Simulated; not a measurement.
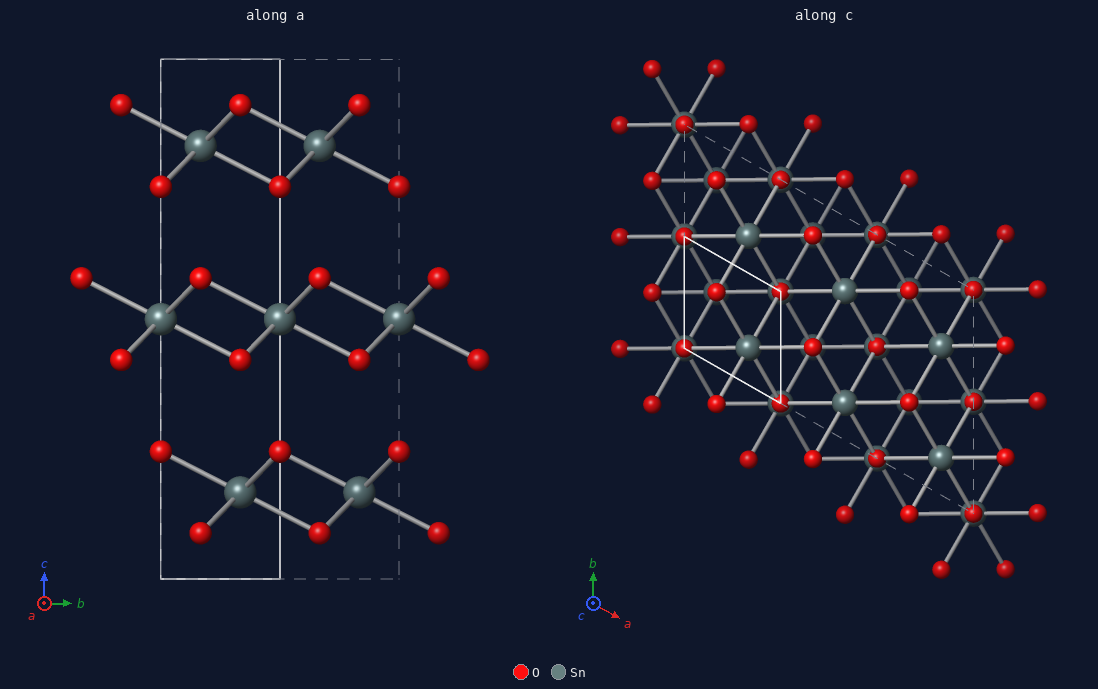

Shown here is a ball-and-stick view of the crystal, taken along the a axis and along the c axis. Solid lines give the drawn cell (a repeat of the simulation cell), repeated here 3×2×1 times. Some neighbours outside the box are added.

SnO2, a = 3.21 Å, b = 3.23 Å, c = 12.24 Å, α = 90.00°, β = 90.00°, γ = 119.75°.

All computed values are from DFT LDA, scalar-relativistic, plane waves, PAW. Settings: a cutoff energy of 420 eV, k-points about 0.19 Å⁻¹ apart, Gaussian smearing of 0.05 eV, no spin polarisation.

> What is the band gap, if any?

A semiconductor at this level, with a gap of 1.43 eV on the k-mesh (the true edges may lie between mesh points, so the gap can be somewhat smaller).

> What pressure does the calculation give for this cell?

The computed pressure is -2.2 GPa (stretched: it would shrink). The stress isn't hydrostatic: its largest component is 3.8 GPa in size.

The structure was taken from a structure listed in the Materials Project. The cell was then strained or its atoms displaced on purpose. A calculation with the program used it as input.

The LDA single point behind this (3 atoms in its input) took 18 s of wall time on one thread of Arm Neoverse V2, with a peak memory of 0.48 GiB. Launch command: `dft run input.yaml --threads 1 --pin off --max-ram 2560MiB --backend cpu --events-out ev --progress --plain --runs-dir out`. The host was shared with other jobs. The program was a development build.
